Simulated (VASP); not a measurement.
# TaC (Fm-3m) in VASP: further runs

The runs below take TaC through single point, with PBE.

All numbers are computed with VASP 6.6.1; they aren't measurements. Logs are shortened: lines on timing, memory, paths and dates and some standing lists are left out, and cuts for length are marked.

## (1) The crystal as given

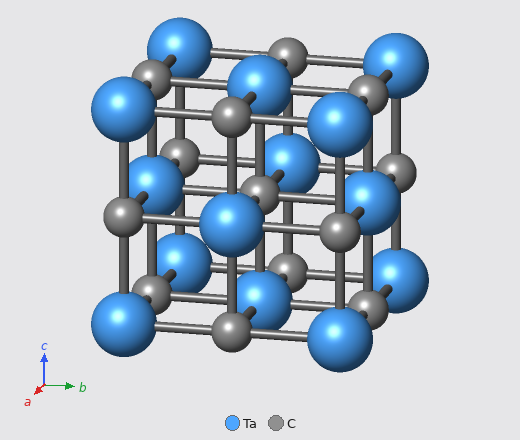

The structure, seen slightly off an axis (tantalum blue, carbon grey).

## (2) Single point, PBE, non-collinear spin, zero start, spin-orbit coupling

File INCAR:

```
ALGO = Fast ; EDIFF = 1E-7
ENCUT = 520 ; GGA = PE
GGA_COMPAT = False ; ISIF = 2
ISMEAR = 0 ; KPAR = 4
LASPH = True ; LCHARG = False
LMAXMIX = 4 ; LORBIT = 11
LREAL = False ; LSORBIT = True
LWAVE = False ; MAGMOM = 0 0 0 0 0 0
NBANDS = 27 ; NELM = 60
PREC = Accurate ; SIGMA = 0.1
```

File KPOINTS:

```
k-points
0
Gamma
  16 16 16
```

File POSCAR:

```
TaC                                     
1.0
    0.0000000000      2.2399722610      2.2399722610
    2.2399722610      0.0000000000      2.2399722610
    2.2399722610      2.2399722610      0.0000000000
  Ta              C             
     1     1
Direct
     0.0000000000000000    0.0000000000000000    0.0000000000000000
     0.5000000000000000    0.5000000000000000    0.5000000000000000
```

Potentials or basis: VASP PAW PBE potentials, release 64 (Ta_pv, C).

Command:

```
cat potpaw_PBE.64/Ta_pv/POTCAR potpaw_PBE.64/C/POTCAR > POTCAR
mpirun -np 4 vasp_ncl > vasp.out
```

OUTCAR:

```text
EDIFF = 1E-7
   ENCUT = 520
   GGA = PE
   ISIF = 2
   ISMEAR = 0
   LASPH = True
   LORBIT = 11
   LREAL = False
   LSORBIT = True
   NELM = 60
   PREC = Accurate

 ion  position               nearest neighbor table
   1  0.000  0.000  0.000-   2 2.24   2 2.24   2 2.24   2 2.24   2 2.24   2 2.24
   2  0.500  0.500  0.500-   1 2.24   1 2.24   1 2.24   1 2.24   1 2.24   1 2.24

  LATTYP: Found a face centered cubic cell.
 ALAT       =     4.4799445220

  Lattice vectors:

 A1 = (   0.0000000000,   2.2399722610,   2.2399722610)
 A2 = (   2.2399722610,   0.0000000000,   2.2399722610)
 A3 = (   2.2399722610,   2.2399722610,   0.0000000000)

Analysis of symmetry for initial positions (statically):
=====================================================================
 Subroutine PRICEL returns:
 Original cell was already a primitive cell.

 Routine SETGRP: Setting up the symmetry group for a
 face centered cubic supercell.

 Subroutine GETGRP returns: Found 48 space group operations
 (whereof 48 operations were pure point group operations)
 out of a pool of 48 trial point group operations.

The static configuration has the point symmetry O_h .

Analysis of symmetry for dynamics (positions and initial velocities):
=====================================================================
 Subroutine PRICEL returns:
 Original cell was already a primitive cell.

 Routine SETGRP: Setting up the symmetry group for a
 face centered cubic supercell.

 Subroutine GETGRP returns: Found 48 space group operations
 (whereof 48 operations were pure point group operations)
 out of a pool of 48 trial point group operations.

The dynamic configuration has the point symmetry O_h .

Analysis of structural, dynamic, and magnetic symmetry:
=====================================================================
 Subroutine PRICEL returns:
 Original cell was already a primitive cell.

 Routine SETGRP: Setting up the symmetry group for a
 face centered cubic supercell.

 Subroutine GETGRP returns: Found 48 space group operations
 (whereof 48 operations were pure point group operations)
[... 889 lines left out ...]
  -------------------------------------------------------------------------------------
  Total        0.0036109      0.0036109      0.0036109      0.0000000      0.0000000      0.0000000
  in kB        0.2573791      0.2573791      0.2573791      0.0000000      0.0000000      0.0000000
  external PRESSURE =       0.2573791 kB  Pullay stress =       0.0000000 kB

 VOLUME and BASIS-vectors are now :
 -----------------------------------------------------------------------------
  energy-cutoff  :      520.00
  volume of cell :       22.48
      direct lattice vectors                 reciprocal lattice vectors
     0.000000000  2.239972261  2.239972261    -0.223217050  0.223217050  0.223217050
     2.239972261  0.000000000  2.239972261     0.223217050 -0.223217050  0.223217050
     2.239972261  2.239972261  0.000000000     0.223217050  0.223217050 -0.223217050

 POSITION                                       TOTAL-FORCE (eV/Angst)
 -----------------------------------------------------------------------------------
      0.00000      0.00000      0.00000         0.000000     -0.000000     -0.000000
      2.23997      2.23997      2.23997         0.000000      0.000000      0.000000
 -----------------------------------------------------------------------------------
    total drift:                                0.000000     -0.000000     -0.000000

  FREE ENERGIE OF THE ION-ELECTRON SYSTEM (eV)
  ---------------------------------------------------
  free  energy   TOTEN  =       -22.8619529835 eV

  energy  without entropy=      -22.8601775462  energy(sigma->0) =      -22.86106526

 Spin-Orbit-Coupling matrix elements

 Ion:    1  E_soc:     -1.2939066
 l=   1
     0.0000000    -0.2017277    -0.2017277
    -0.2017277     0.0000000    -0.2017277
    -0.2017277    -0.2017277     0.0000000
 l=   2
     0.0000000    -0.0030320     0.0000000    -0.0030320    -0.0108914
    -0.0030320     0.0000000    -0.0081686    -0.0030320    -0.0027229
     0.0000000    -0.0081686     0.0000000    -0.0081686     0.0000000
    -0.0030320    -0.0030320    -0.0081686     0.0000000    -0.0027229
    -0.0108914    -0.0027229     0.0000000    -0.0027229     0.0000000
 l=   3
     0.0000000     0.0000000     0.0000000     0.0000000     0.0000000     0.0000000     0.0000000
     0.0000000     0.0000000     0.0000000     0.0000000     0.0000000     0.0000000     0.0000000
     0.0000000     0.0000000     0.0000000     0.0000000     0.0000000     0.0000000     0.0000000
     0.0000000     0.0000000     0.0000000     0.0000000     0.0000000     0.0000000     0.0000000
     0.0000000     0.0000000     0.0000000     0.0000000     0.0000000     0.0000000     0.0000000
     0.0000000     0.0000000     0.0000000     0.0000000     0.0000000     0.0000000     0.0000000
     0.0000000     0.0000000     0.0000000     0.0000000     0.0000000     0.0000000     0.0000000

 Ion:    2  E_soc:     -0.0002277
 l=   1
     0.0000000    -0.0000380    -0.0000380
    -0.0000380     0.0000000    -0.0000380
    -0.0000380    -0.0000380     0.0000000
 l=   2
     0.0000000     0.0000000     0.0000000     0.0000000     0.0000000
     0.0000000     0.0000000     0.0000000     0.0000000     0.0000000
     0.0000000     0.0000000     0.0000000     0.0000000     0.0000000
     0.0000000     0.0000000     0.0000000     0.0000000     0.0000000
     0.0000000     0.0000000     0.0000000     0.0000000     0.0000000
 l=   3
     0.0000000     0.0000000     0.0000000     0.0000000     0.0000000     0.0000000     0.0000000
     0.0000000     0.0000000     0.0000000     0.0000000     0.0000000     0.0000000     0.0000000
     0.0000000     0.0000000     0.0000000     0.0000000     0.0000000     0.0000000     0.0000000
     0.0000000     0.0000000     0.0000000     0.0000000     0.0000000     0.0000000     0.0000000
     0.0000000     0.0000000     0.0000000     0.0000000     0.0000000     0.0000000     0.0000000
     0.0000000     0.0000000     0.0000000     0.0000000     0.0000000     0.0000000     0.0000000
     0.0000000     0.0000000     0.0000000     0.0000000     0.0000000     0.0000000     0.0000000

 total charge

# of ion       s       p       d       tot
------------------------------------------
    1        0.298   6.264   2.372   8.934
    2        0.863   1.572   0.000   2.435
--------------------------------------------------
tot          1.161   7.836   2.372  11.369

 magnetization (x)

# of ion       s       p       d       tot
------------------------------------------
    1       -0.000   0.000   0.000   0.000
    2        0.000  -0.000   0.000  -0.000
--------------------------------------------------
tot         -0.000   0.000   0.000  -0.000

 magnetization (y)

# of ion       s       p       d       tot
------------------------------------------
    1        0.000   0.000  -0.000   0.000
    2       -0.000   0.000   0.000   0.000
--------------------------------------------------
tot          0.000   0.000  -0.000   0.000

 magnetization (z)

# of ion       s       p       d       tot
------------------------------------------
    1       -0.000   0.000   0.000  -0.000
    2        0.000  -0.000   0.000  -0.000
--------------------------------------------------
tot         -0.000   0.000   0.000  -0.000
```

OSZICAR:

```text
N       E                     dE             d eps       ncg     rms          rms(c)
DAV:   1     0.117016151949E+03    0.11702E+03   -0.77611E+03  7830   0.115E+03
DAV:   2    -0.204349863583E+02   -0.13745E+03   -0.13050E+03  9039   0.348E+02
DAV:   3    -0.262988426692E+02   -0.58639E+01   -0.57597E+01  9482   0.668E+01
DAV:   4    -0.263610047935E+02   -0.62162E-01   -0.62014E-01  8973   0.709E+00
DAV:   5    -0.263614668384E+02   -0.46204E-03   -0.46196E-03  9346   0.609E-01    0.244E+01
RMM:   6    -0.229291908770E+02    0.34323E+01   -0.51500E+00  9233   0.148E+01    0.922E+00
RMM:   7    -0.228874982167E+02    0.41693E-01   -0.35753E-01 10000   0.424E+00    0.560E+00
RMM:   8    -0.228636675664E+02    0.23831E-01   -0.89038E-02  9886   0.216E+00    0.823E-01
RMM:   9    -0.228619227866E+02    0.17448E-02   -0.12390E-02 10716   0.755E-01    0.230E-01
RMM:  10    -0.228620644987E+02   -0.14171E-03   -0.29995E-03 11017   0.323E-01    0.176E-01
RMM:  11    -0.228619897510E+02    0.74748E-04   -0.58782E-04 10335   0.204E-01    0.417E-02
RMM:  12    -0.228619512639E+02    0.38487E-04   -0.12240E-04 11076   0.919E-02    0.222E-02
RMM:  13    -0.228619523603E+02   -0.10964E-05   -0.24564E-05 11609   0.387E-02    0.894E-03
RMM:  14    -0.228619523354E+02    0.24899E-07   -0.34947E-06 11336   0.127E-02    0.450E-03
RMM:  15    -0.228619527277E+02   -0.39233E-06   -0.10704E-06 11038   0.743E-03    0.111E-03
RMM:  16    -0.228619529779E+02   -0.25017E-06   -0.25561E-07  8582   0.353E-03    0.666E-04
RMM:  17    -0.228619529835E+02   -0.55720E-08   -0.45725E-08  6759   0.117E-03
   1 F= -.22861953E+02 E0= -.22861065E+02  d E =-.177544E-02  mag=    -0.0000     0.0000     0.0000
```

It took 30 s on 4 MPI ranks of Intel Xeon 6975P-C (Granite Rapids), shared host; peak memory 0.28 GiB.

Results:

```
Free energy                                           : -22.8620 eV
Pressure                                              : 0.0 GPa
Net moment                                            : 0.00 μB per cell
Valence electrons inside the program's atomic spheres : Ta 8.93; C 2.44
```

Moments on the atoms (μB; x, y, z):
```
Ta  0.00 0.00 0.00
C   0.00 0.00 0.00
```

## (3) Single point, PBE, non-collinear spin, zero start, spin-orbit coupling

This run uses another cell than the one above, of 10.90 Å³/atom, from an earlier calculation that isn't shown.

INCAR is that of step 2.

KPOINTS is that of step 2.

File POSCAR:

```
TaC                                     
1.0
    0.0000000000      2.2173447315      2.2173447315
    2.2173447315      0.0000000000      2.2173447315
    2.2173447315      2.2173447315      0.0000000000
  Ta              C             
     1     1
Direct
     0.0000000000000000    0.0000000000000000    0.0000000000000000
     0.5000000000000000    0.5000000000000000    0.5000000000000000
```

Potentials or basis: VASP PAW PBE potentials, release 64 (Ta_pv, C).

Command:

```
cat potpaw_PBE.64/Ta_pv/POTCAR potpaw_PBE.64/C/POTCAR > POTCAR
mpirun -np 4 vasp_ncl > vasp.out
```

Wall time 29 s (4 MPI ranks of Intel Xeon 6975P-C (Granite Rapids), shared host); peak memory 0.27 GiB.

The run converged. Its results:

* Free energy: -22.8400 eV
* Pressure: 10.5 GPa
* Net moment: 0.00 μB per cell
* Valence electrons inside the program's atomic spheres: Ta 9.01; C 2.46

Moments on the atoms (μB; x, y, z):
```
Ta  0.00 0.00 0.00
C   0.00 0.00 0.00
```

## (4) Single point, PBE, non-collinear spin, zero start, spin-orbit coupling

This run uses another cell than the one above, of 11.58 Å³/atom, from an earlier calculation that isn't shown.

INCAR is that of step 3.

KPOINTS is that of step 3.

File POSCAR:

```
TaC                                     
1.0
    0.0000000000      2.2621516466      2.2621516466
    2.2621516466      0.0000000000      2.2621516466
    2.2621516466      2.2621516466      0.0000000000
  Ta              C             
     1     1
Direct
     0.0000000000000000    0.0000000000000000    0.0000000000000000
     0.5000000000000000    0.5000000000000000    0.5000000000000000
```

Command:

```
cat potpaw_PBE.64/Ta_pv/POTCAR potpaw_PBE.64/C/POTCAR > POTCAR
mpirun -np 4 vasp_ncl > vasp.out
```

Run time: 27 s. Hardware: 4 MPI ranks of Intel Xeon 6975P-C (Granite Rapids), shared host; peak memory 0.28 GiB.

The run converged. Its results:

```
Free energy                                           : -22.8430 eV
Pressure                                              : -8.9 GPa
Net moment                                            : 0.00 μB per cell
Valence electrons inside the program's atomic spheres : Ta 8.87; C 2.41
```

Moments on the atoms (μB; x, y, z):
```
Ta  0.00 0.00 0.00
C   0.00 0.00 0.00
```

## (5) Single point, PBE, non-collinear spin, zero start, spin-orbit coupling

This run uses another cell than the one above, of 10.56 Å³/atom, from an earlier calculation that isn't shown.

INCAR is that of step 4.

KPOINTS is that of step 4.

File POSCAR:

```
TaC                                     
1.0
    0.0000000000      2.1942457108      2.1942457108
    2.1942457108      0.0000000000      2.1942457108
    2.1942457108      2.1942457108      0.0000000000
  Ta              C             
     1     1
Direct
     0.0000000000000000    0.0000000000000000    0.0000000000000000
     0.5000000000000000    0.5000000000000000    0.5000000000000000
```

Potentials or basis: VASP PAW PBE potentials, release 64 (Ta_pv, C).

Command:

```
cat potpaw_PBE.64/Ta_pv/POTCAR potpaw_PBE.64/C/POTCAR > POTCAR
mpirun -np 4 vasp_ncl > vasp.out
```

OUTCAR:

```text
EDIFF = 1E-7
   ENCUT = 520
   GGA = PE
   ISIF = 2
   ISMEAR = 0
   LASPH = True
   LORBIT = 11
   LREAL = False
   LSORBIT = True
   NELM = 60
   PREC = Accurate

 ion  position               nearest neighbor table
   1  0.000  0.000  0.000-   2 2.19   2 2.19   2 2.19   2 2.19   2 2.19   2 2.19
   2  0.500  0.500  0.500-   1 2.19   1 2.19   1 2.19   1 2.19   1 2.19   1 2.19

  LATTYP: Found a face centered cubic cell.
 ALAT       =     4.3884914216

  Lattice vectors:

 A1 = (   0.0000000000,   2.1942457108,   2.1942457108)
 A2 = (   2.1942457108,   0.0000000000,   2.1942457108)
 A3 = (   2.1942457108,   2.1942457108,   0.0000000000)

Analysis of symmetry for initial positions (statically):
=====================================================================
 Subroutine PRICEL returns:
 Original cell was already a primitive cell.

 Routine SETGRP: Setting up the symmetry group for a
 face centered cubic supercell.

 Subroutine GETGRP returns: Found 48 space group operations
[... 961 lines left out ...]
     0.0000000     0.0000000     0.0000000     0.0000000     0.0000000     0.0000000     0.0000000
     0.0000000     0.0000000     0.0000000     0.0000000     0.0000000     0.0000000     0.0000000
     0.0000000     0.0000000     0.0000000     0.0000000     0.0000000     0.0000000     0.0000000
     0.0000000     0.0000000     0.0000000     0.0000000     0.0000000     0.0000000     0.0000000
     0.0000000     0.0000000     0.0000000     0.0000000     0.0000000     0.0000000     0.0000000
     0.0000000     0.0000000     0.0000000     0.0000000     0.0000000     0.0000000     0.0000000
     0.0000000     0.0000000     0.0000000     0.0000000     0.0000000     0.0000000     0.0000000

 Ion:    2  E_soc:     -0.0002264
 l=   1
     0.0000000    -0.0000377    -0.0000377
    -0.0000377     0.0000000    -0.0000377
    -0.0000377    -0.0000377     0.0000000
 l=   2
     0.0000000     0.0000000     0.0000000     0.0000000     0.0000000
     0.0000000     0.0000000     0.0000000     0.0000000     0.0000000
     0.0000000     0.0000000     0.0000000     0.0000000     0.0000000
     0.0000000     0.0000000     0.0000000     0.0000000     0.0000000
     0.0000000     0.0000000     0.0000000     0.0000000     0.0000000
 l=   3
     0.0000000     0.0000000     0.0000000     0.0000000     0.0000000     0.0000000     0.0000000
     0.0000000     0.0000000     0.0000000     0.0000000     0.0000000     0.0000000     0.0000000
     0.0000000     0.0000000     0.0000000     0.0000000     0.0000000     0.0000000     0.0000000
     0.0000000     0.0000000     0.0000000     0.0000000     0.0000000     0.0000000     0.0000000
     0.0000000     0.0000000     0.0000000     0.0000000     0.0000000     0.0000000     0.0000000
     0.0000000     0.0000000     0.0000000     0.0000000     0.0000000     0.0000000     0.0000000
     0.0000000     0.0000000     0.0000000     0.0000000     0.0000000     0.0000000     0.0000000

 total charge

# of ion       s       p       d       tot
------------------------------------------
    1        0.314   6.303   2.467   9.084
    2        0.873   1.619   0.000   2.492
--------------------------------------------------
tot          1.187   7.921   2.467  11.575

 magnetization (x)

# of ion       s       p       d       tot
------------------------------------------
    1        0.000  -0.000   0.000  -0.000
    2       -0.000   0.000   0.000  -0.000
--------------------------------------------------
tot         -0.000  -0.000   0.000  -0.000

 magnetization (y)

# of ion       s       p       d       tot
------------------------------------------
    1       -0.000   0.000   0.000  -0.000
    2        0.000   0.000   0.000   0.000
--------------------------------------------------
tot         -0.000   0.000   0.000  -0.000

 magnetization (z)

# of ion       s       p       d       tot
------------------------------------------
    1       -0.000   0.000   0.000  -0.000
    2        0.000   0.000   0.000   0.000
--------------------------------------------------
tot         -0.000   0.000   0.000  -0.000
```

It took 28 s on 4 MPI ranks of Intel Xeon 6975P-C (Granite Rapids), shared host; peak memory 0.28 GiB.

What came out:

* Free energy: -22.7703 eV
* Pressure: 22.8 GPa
* Net moment: 0.00 μB per cell
* Valence electrons inside the program's atomic spheres: Ta 9.08; C 2.49

Moments on the atoms (μB; x, y, z):
```
Ta  0.00 0.00 0.00
C   0.00 0.00 0.00
```

Caveat: so large a pressure means that the cell lies far from this level's equilibrium, or that cutoff or potentials fall short.

## (6) Single point, PBE, non-collinear spin, zero start, spin-orbit coupling

This run uses another cell than the one above, of 11.91 Å³/atom, from an earlier calculation that isn't shown.

INCAR is that of step 5.

KPOINTS is that of step 5.

File POSCAR:

```
TaC                                     
1.0
    0.0000000000      2.2839044392      2.2839044392
    2.2839044392      0.0000000000      2.2839044392
    2.2839044392      2.2839044392      0.0000000000
  Ta              C             
     1     1
Direct
     0.0000000000000000    0.0000000000000000    0.0000000000000000
     0.5000000000000000    0.5000000000000000    0.5000000000000000
```

Potentials or basis: VASP PAW PBE potentials, release 64 (Ta_pv, C).

Command:

```
cat potpaw_PBE.64/Ta_pv/POTCAR potpaw_PBE.64/C/POTCAR > POTCAR
mpirun -np 4 vasp_ncl > vasp.out
```

It took 27 s on 4 MPI ranks of Intel Xeon 6975P-C (Granite Rapids), shared host; peak memory 0.3 GiB.

The run converged. Its results:

```yaml
Free_energy: -22.7891 eV
Pressure: -16.6 GPa
Net_moment: 0.00 μB per cell
Valence_electrons_inside_the_program's_atomic_spheres: Ta 8.81; C 2.38
```

Moments on the atoms (μB; x, y, z):
```
Ta  0.00 0.00 0.00
C   0.00 0.00 0.00
```

Caveat: so large a pressure means that the cell lies far from this level's equilibrium, or that cutoff or potentials fall short.

## (7) The runs side by side

| cell | pressure (GPa) | moment (μB) |
| --- | --- | --- |
| Fm-3m, 11.24 Å³/atom | 0.0 | 0.00 |
| Fm-3m, 10.9 Å³/atom | 10.5 | 0.00 |
| Fm-3m, 11.58 Å³/atom | -8.9 | 0.00 |
| Fm-3m, 10.56 Å³/atom | 22.8 | 0.00 |
| Fm-3m, 11.91 Å³/atom | -16.6 | 0.00 |

Alike in all rows: task single point; level PBE; potentials or basis VASP PAW PBE potentials, release 64 (Ta_pv, C); spin non-collinear, zero start, SOC; k mesh 16 × 16 × 16; cutoff (eV) 520; smearing gaussian 0.1 eV.

Caveats: so large a pressure means that the cell lies far from this level's equilibrium, or that cutoff or potentials fall short (some runs).

Absolute energies hang on the potentials; compare differences alone.
